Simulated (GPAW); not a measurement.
# Yb (Im-3m) in GPAW: notebook

One crystal, Yb, is run at these levels: LDA+U; tasks: single point.

All numbers are computed with GPAW 26.7.0; they aren't measurements. Logs are shortened: lines on timing, memory, paths and dates and some standing lists are left out, and cuts for length are marked. The log counts tension as positive stress, the text compression.

## Step 1: The crystal as given

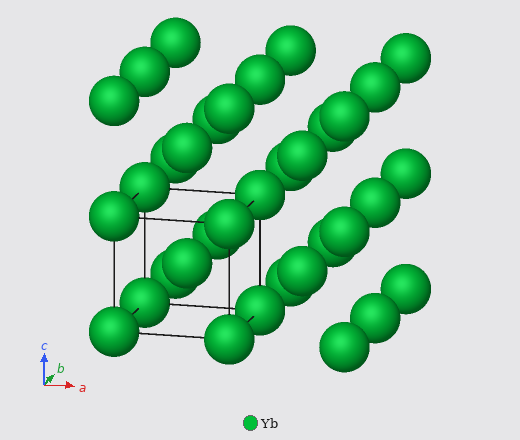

The structure, seen slightly off an axis (ytterbium green).

This isn't the form of Yb at room conditions, which is fcc.

## Step 2: Single point, LDA+U, collinear spin, ferromagnetic start

Input file run.py:

```python
from ase import Atoms
from ase.dft.bandgap import bandgap
from ase.io import write
from ase.units import GPa
from gpaw import GPAW, PW

atoms = Atoms(['Yb'],
              cell=[[-2.151483, 2.151483, 2.151483],
                    [2.151483, -2.151483, 2.151483],
                    [2.151483, 2.151483, -2.151483]],
              scaled_positions=[[0.0, 0.0, 0.0]],
              pbc=True)
atoms.set_initial_magnetic_moments([1.0])

calc = GPAW(mode=PW(800),
            xc='LDA',
            kpts={'size': (9, 9, 9), 'gamma': True},
            occupations={'name': 'fermi-dirac', 'width': 0.05},
            setups={'Yb': ':f,1.0'},
            nbands=24,
            convergence={'density': 1e-05, 'energy': 1e-05},
            maxiter=150,
            txt='gpaw.txt')
atoms.calc = calc
energy = atoms.get_potential_energy()
forces = atoms.get_forces()
stress = atoms.get_stress()
calc.write('gs.gpw')
write('result.traj', atoms)
print(f'Energy: {energy:.6f} eV')
print('Forces (eV/A):')
print(forces.round(4))
print('Stress (GPa):', (stress / GPa).round(3))
print('Moments:', calc.get_magnetic_moments().round(3))
print('Fermi level:', round(calc.get_fermi_level(), 4), 'eV')
print(f'Gap: {bandgap(calc)[0]:.4f} eV, direct: {bandgap(calc, direct=True)[0]:.4f} eV')
```

Potentials or basis: the program's PAW data sets (release 1.2.1) made for this functional, pw.

Started as:

```
$ OMP_NUM_THREADS=1 python run.py
```

gpaw.txt:

```text
__  _  _
 | _ |_)|_||  |
 |__||  | ||/\| - 26.7.0

Input parameters:
  mode=PW(ecut=800.0),
  convergence={'density': 1e-05, 'energy': 1e-05},
  kpts=MonkhorstPack(size=(9, 9, 9), gamma=True),
  maxiter=150,
  nbands=24,
  occupations=Occupations(name='fermi-dirac', width=0.05),
  setups={'Yb': ':f,1.0'},
  xc=XC(name='LDA')

Diagonalizing LCAO Hamiltonian
Converting LCAO to pw mode

       Yb

Atoms  # Å, Bohr magnetons
|   | symbol |        x |        y |        z |    initial magnetic moments |
|---|--------|----------|----------|----------|-----------------------------|
| 0 |     Yb | 0.000000 | 0.000000 | 0.000000 | ( 0.0000,  0.0000,  1.0000) |

Unit cell  # Å
| periodic |         x |         y |         z |  lengths |     angles |
|----------|-----------|-----------|-----------|----------|------------|
|      yes | -2.151483 |  2.151483 |  2.151483 | 3.726478 | 109.471221 |
|      yes |  2.151483 | -2.151483 |  2.151483 | 3.726478 | 109.471221 |
|      yes |  2.151483 |  2.151483 | -2.151483 | 3.726478 | 109.471221 |

Number of symmetries: 48
Symmetry operations  # r_c * U_cc + t_c -> r_c
|    | kind |            matrix            |
|----|------|------------------------------|
|  0 |  σ   |  1, 1, 1,  0, 0,-1,  0,-1, 0 |
|  1 |  C4  |  1, 1, 1,  0, 0,-1, -1, 0, 0 |
|  2 |  C2  |  1, 1, 1,  0,-1, 0,  0, 0,-1 |
|  3 |  S6  |  1, 1, 1,  0,-1, 0, -1, 0, 0 |
|  4 |  S6  |  1, 1, 1, -1, 0, 0,  0, 0,-1 |
|  5 |  C4  |  1, 1, 1, -1, 0, 0,  0,-1, 0 |
|  6 |  E   |  1, 0, 0,  0, 1, 0,  0, 0, 1 |
|  7 |  σ   |  1, 0, 0,  0, 1, 0, -1,-1,-1 |
|  8 |  σ   |  1, 0, 0,  0, 0, 1,  0, 1, 0 |
|  9 |  C3  |  1, 0, 0,  0, 0, 1, -1,-1,-1 |
| 10 |  C3  |  1, 0, 0, -1,-1,-1,  0, 1, 0 |
| 11 |  σ   |  1, 0, 0, -1,-1,-1,  0, 0, 1 |
| 12 |  σ   |  0, 1, 0,  1, 0, 0,  0, 0, 1 |
| 13 |  C2  |  0, 1, 0,  1, 0, 0, -1,-1,-1 |
| 14 |  C3  |  0, 1, 0,  0, 0, 1,  1, 0, 0 |
| 15 |  S4  |  0, 1, 0,  0, 0, 1, -1,-1,-1 |
| 16 |  S4  |  0, 1, 0, -1,-1,-1,  1, 0, 0 |
| 17 |  C3  |  0, 1, 0, -1,-1,-1,  0, 0, 1 |
| 18 |  C3  |  0, 0, 1,  1, 0, 0,  0, 1, 0 |
| 19 |  S4  |  0, 0, 1,  1, 0, 0, -1,-1,-1 |
| 20 |  σ   |  0, 0, 1,  0, 1, 0,  1, 0, 0 |
| 21 |  C3  |  0, 0, 1,  0, 1, 0, -1,-1,-1 |
| 22 |  C2  |  0, 0, 1, -1,-1,-1,  1, 0, 0 |
| 23 |  S4  |  0, 0, 1, -1,-1,-1,  0, 1, 0 |
| 24 |  C4  |  0, 0,-1,  1, 1, 1,  0,-1, 0 |
| 25 |  σ   |  0, 0,-1,  1, 1, 1, -1, 0, 0 |
| 26 |  S6  |  0, 0,-1,  0,-1, 0,  1, 1, 1 |
| 27 |  C2  |  0, 0,-1,  0,-1, 0, -1, 0, 0 |
| 28 |  C4  |  0, 0,-1, -1, 0, 0,  1, 1, 1 |
| 29 |  S6  |  0, 0,-1, -1, 0, 0,  0,-1, 0 |
| 30 |  S6  |  0,-1, 0,  1, 1, 1,  0, 0,-1 |
| 31 |  C4  |  0,-1, 0,  1, 1, 1, -1, 0, 0 |
| 32 |  C4  |  0,-1, 0,  0, 0,-1,  1, 1, 1 |
| 33 |  S6  |  0,-1, 0,  0, 0,-1, -1, 0, 0 |
| 34 |  σ   |  0,-1, 0, -1, 0, 0,  1, 1, 1 |
| 35 |  C2  |  0,-1, 0, -1, 0, 0,  0, 0,-1 |
| 36 |  C2  | -1, 0, 0,  1, 1, 1,  0, 0,-1 |
| 37 |  S6  | -1, 0, 0,  1, 1, 1,  0,-1, 0 |
| 38 |  S6  | -1, 0, 0,  0, 0,-1,  1, 1, 1 |
| 39 |  C2  | -1, 0, 0,  0, 0,-1,  0,-1, 0 |
| 40 |  C2  | -1, 0, 0,  0,-1, 0,  1, 1, 1 |
| 41 |  i   | -1, 0, 0,  0,-1, 0,  0, 0,-1 |
| 42 |  S4  | -1,-1,-1,  1, 0, 0,  0, 1, 0 |
| 43 |  C3  | -1,-1,-1,  1, 0, 0,  0, 0, 1 |
| 44 |  C3  | -1,-1,-1,  0, 1, 0,  1, 0, 0 |
| 45 |  σ   | -1,-1,-1,  0, 1, 0,  0, 0, 1 |
| 46 |  S4  | -1,-1,-1,  0, 0, 1,  1, 0, 0 |
| 47 |  C2  | -1,-1,-1,  0, 0, 1,  0, 1, 0 |

BZ-sampling:
  Number of BZ points: 729
  Number of IBZ points: 35

  Monkhorst-Pack size: [9, 9, 9]
  Monkhorst-Pack shift: [0, 0, 0]

K-points  # in reciprocal-cell coordinates
|     |                                coordinates |     weight |
|-----|--------------------------------------------|------------|
|   0 | (  0.00000000,   0.00000000,   0.00000000) | 0.00137174 |
|   1 | (  0.11111111,   0.00000000,   0.00000000) | 0.01646091 |
|   2 | (  0.11111111,   0.11111111,  -0.11111111) | 0.00823045 |
|   3 | (  0.22222222,   0.00000000,  -0.11111111) | 0.03292181 |
|   4 | (  0.22222222,   0.00000000,   0.00000000) | 0.01646091 |
|   5 | (  0.22222222,   0.11111111,  -0.11111111) | 0.03292181 |
|   6 | (  0.22222222,   0.22222222,  -0.22222222) | 0.00823045 |
|   7 | (  0.33333333,  -0.11111111,  -0.11111111) | 0.01097394 |
|   8 | (  0.33333333,   0.00000000,  -0.11111111) | 0.06584362 |
|   9 | (  0.33333333,   0.00000000,   0.00000000) | 0.01646091 |
| ... |                                            |            |
|  34 | (  0.44444444,   0.44444444,   0.44444444) | 0.01097394 |

Plane wave coefficients: 2093
Cutoff: 800.0 eV

Spin-components: 2 (collinear spins)
Bands:           24
Projectors:      8
Spin-degeneracy: 1
Datatype:        complex128

Parallelization:
  kpt:    1
  domain: 1
  band:   1

Density:
  Valence electrons: 24.0
  Components: 2
  Grid points: [25 25 25]
  Charge: 0.0  # |e|

Potential:
  Grid points: [25 25 25]

species:
  Yb:
    name:    Ytterbium
    Z:       70.0
    valence: 24
    core:    46
    charge:  0.0  # [|e|]
    Hubbard: {U: 1.0,  # eV
              l: 3,
              scale: True}
    compensation charges:
      type: gauss
      rc: 0.35  # [Å]
      lmax: 2
    cutoffs:
      filter: 1.17  # [Å]
      core: 1.64  # [Å]
    projectors
    | kind |    occ | energy [eV] | rcut [Å] |
    |------|--------|-------------|----------|
    |   5s |  2.000 |     -55.105 |    1.164 |
    |   6s |  2.000 |      -4.080 |    1.164 |
    |   5p |  6.000 |     -27.588 |    1.164 |
    |   6p |  0.000 |      -1.156 |    1.164 |
    |   5d |  0.000 |      -0.827 |    1.164 |
    |   4f | 14.000 |      -3.239 |    1.164 |
    |    d |        |      26.384 |    1.164 |
    |    f |        |      23.973 |    1.164 |

    Using partial waves for Yb as LCAO basis

Reference energy: -382350.430198  # eV

eigensolver:
  PPCG
  Converge bands: occupied
  niter=2

density mixing:
  MSR1-Mixer
  Pratt-step length: 0.05
  Maximum mixing coefficient: 0.75
  Old densities: 10
  SVD Regularization: 0.005
  Good broyden scale: 1.0
  Trust region scale: 1.0
  Backstep threshold: 4.0
  History deletion threshold: 6.0
  Fourier metric: weight=20.0, sigma=0.015

occupation numbers:
  Fermi-Dirac:
    width: 0.0500  # eV

poisson solver:
  ecut: 6400.0  # eV

xc functional:
  name: None

convergence criteria:
- Maximum integral of absolute [dens]ity change: 1e-05 electrons / valence electron
- Maximum [total energy] change in last 3 cyles: 1e-05 eV / valence electron
- Maximum integral of absolute [eigenst]ate change: 4e-08 eV^2 / valence electron
maximum number of iterations: 150

SCF iterations
|iter     | |      energy | eigst |  dens |  magmom |
|---------|-|-------------|-------|-------|---------|
|iter:   1| |   -7.046465 | +0.03 |       |  +0.8447|
|iter:   2| |   -5.498005 | -1.99 | -0.93 |  +0.8086|
|iter:   3| |   -5.920605 | -0.23 | -0.98 |  +0.3965|
|iter:   4| |   -2.223589 | -0.57 | -0.46 |  +0.6136|
|iter:   5| |   -1.848380 | -2.26 | -1.21 |  +0.5089|
|iter:   6| |   -1.720226 | -2.82 | -1.31 |  +0.3730|
|iter:   7| |   -1.522750 | -1.52 | -1.41 |  +0.1510|
|iter:   8| |   -1.568080 | -1.81 | -1.56 |  +0.2420|
|iter:   9| |   -1.495712 | -1.92 | -1.58 |  +0.0718|
|iter:  10| |   -1.471197 | -2.76 | -1.74 |  -0.0431|
|iter:  11| |   -1.470756 | -4.13 | -2.51 |  -0.0053|
|iter:  12| |   -1.470640 | -5.74 | -2.75 |  -0.0109|
|iter:  13| |   -1.470658c| -4.80 | -2.81 |  -0.0056|
|iter:  14| |   -1.470811c| -5.54 | -3.46 |  +0.0020|
|iter:  15| |   -1.470731c| -6.28 | -3.18 |  +0.0026|
|iter:  16| |   -1.470671c| -6.30 | -3.34 |  +0.0015|
|iter:  17| |   -1.470645c| -6.76 | -3.69 |  +0.0002|
|iter:  18| |   -1.470641c| -8.12c| -4.39 |  -0.0001|
|iter:  19| |   -1.470642c| -8.69c| -5.27c|  -0.0001|

Converged in 19 steps
Energy contributions relative to reference atoms: (reference = -382350.430198)

Energy contributions:
  Kinetic:         -18.820688
  Coulomb:          18.488126
  Zero:              0.151245
  External:          0.000000
  Xc:               -1.285036
  Entropy:          -0.008579
  Spinorbit:         0.000000
  ----------------------------
  Free energy:      -1.474931
  Extrapolated:     -1.470642

dipole moment: (-9.848710, -9.848710, -9.848710)  # |e|*Ang

Total magnetic moment: (0.000000, 0.000000, -0.000081)

Local magnetic moments
|        x |        y |        z |
|----------|----------|----------|
| 0.000000 | 0.000000 | 0.000001 |  # Yb   0

Fermi level: 5.320
Eigenvalues  # (at kpt = [0.000, 0.000, 0.000])
| band index |      eig [eV] | occ [0-1] |      eig [eV] | occ [0-1] |
|------------|---------------|-----------|---------------|-----------|
|          0 |       -46.110 |     1.000 |       -46.110 |     1.000 |
|        ... |               |           |               |           |
|          4 |         0.379 |     1.000 |         0.379 |     1.000 |
|          5 |         4.783 |     1.000 |         4.783 |     1.000 |
|          6 |         4.783 |     1.000 |         4.783 |     1.000 |
|          7 |         4.783 |     1.000 |         4.783 |     1.000 |
|          8 |         4.891 |     1.000 |         4.891 |     1.000 |
|          9 |         4.891 |     1.000 |         4.891 |     1.000 |
[... 8 lines left out ...]
|         18 |        15.629 |     0.000 |        15.629 |     0.000 |
|         19 |        15.629 |     0.000 |        15.629 |     0.000 |
|        ... |               |           |               |           |
|         23 |        21.656 |     0.000 |        21.656 |     0.000 |

No gap
No difference between direct/indirect transitions

Forces  # eV/Ang
|       x |       y |        z |
|---------|---------|----------|
| 0.00000 | 0.00000 | -0.00000 |  # Yb   0

Stress tensor  # eV/Ang^3
|         x |         y |         z |
|-----------|-----------|-----------|
|  0.025116 | -0.000000 | -0.000000 |
| -0.000000 |  0.025116 |  0.000000 |
| -0.000000 |  0.000000 |  0.025116 |

# Writing to gs.gpw (mode='')
```

Wall time 1.8 min (1 thread of Arm Neoverse V1, shared host); peak memory 0.24 GiB.

Results:

| Quantity | Value |
| --- | --- |
| Free energy | -1.4749 eV |
| Pressure | -4.0 GPa |
| Band gap on the k mesh | none (metal or under the smearing width) |
| Net moment | 0.00 μB per cell |

Caveat: one-centre terms of the f shell are cut off; spin-orbit coupling is left out, which moves the levels of the heavy elements. The state reached can hang on the start; a lower one may exist.

## Step 3: Single point, LDA+U, collinear spin, ferromagnetic start

run.py: that of step 2 with these lines changed.

```diff
@@ -18,3 +18,3 @@
             occupations={'name': 'fermi-dirac', 'width': 0.05},
-            setups={'Yb': ':f,1.0'},
+            setups={'Yb': ':f,2.0'},
             nbands=24,
```

Potentials or basis: the program's PAW data sets (release 1.2.1) made for this functional, pw.

Started as:

```
$ OMP_NUM_THREADS=1 python run.py
```

Run time: 1.7 min. Hardware: 1 thread of Arm Neoverse V1, shared host; peak memory 0.24 GiB.

Results (log left out):

```yaml
Free_energy: -1.4190 eV
Pressure: -3.5 GPa
Band_gap_on_the_k_mesh: none (metal or under the smearing width)
Net_moment: 0.00 μB per cell
```

Levels at points of the mesh, in eV from the Fermi level:
Spin up:
```
           k point  band 9  band 10  band 11  band 12  band 13  band 14  band 15  band 16
(0.00, 0.00, 0.00)   -0.59    -0.59    -0.59    -0.56     2.85     2.85     2.85     4.63
```
Spin down:
```
           k point  band 8  band 9  band 10  band 11  band 12  band 13  band 14  band 15  band 16  band 17
(0.00, 0.00, 0.00)   -0.68   -0.59    -0.59    -0.59    -0.56     2.85     2.85     2.85     4.63     4.63
```

Caveat: one-centre terms of the f shell are cut off; spin-orbit coupling is left out, which moves the levels of the heavy elements.

## Step 4: Single point, LDA+U, collinear spin, ferromagnetic start

run.py: that of step 3 with these lines changed.

```diff
@@ -18,3 +18,3 @@
             occupations={'name': 'fermi-dirac', 'width': 0.05},
-            setups={'Yb': ':f,2.0'},
+            setups={'Yb': ':f,3.0'},
             nbands=24,
```

Started as:

```
$ OMP_NUM_THREADS=1 python run.py
```

It took 93 s on 1 thread of Arm Neoverse V1, shared host; peak memory 0.24 GiB.

It converged, with:

* Free energy: -1.3795 eV
* Pressure: -3.1 GPa
* Band gap on the k mesh: none (metal or under the smearing width)
* Net moment: 0.00 μB per cell

Levels at points of the mesh, in eV from the Fermi level:
Spin up:
| k point | band 8 | band 9 | band 10 | band 11 | band 12 | band 13 | band 14 | band 15 | band 16 | band 17 |
| --- | --- | --- | --- | --- | --- | --- | --- | --- | --- | --- |
| (0.00, 0.00, 0.00) | -0.88 | -0.79 | -0.79 | -0.79 | -0.76 | 2.90 | 2.90 | 2.90 | 4.67 | 4.67 |
Spin down:
```csv
k point,band 10,band 11,band 12,band 13,band 14,band 15
"(0.00, 0.00, 0.00)",-0.79,-0.79,-0.76,2.90,2.90,2.90
```

Caveat: one-centre terms of the f shell are cut off; spin-orbit coupling is left out, which moves the levels of the heavy elements. The state reached can hang on the start; a lower one may exist.

(Continued in part 2 of 2.)
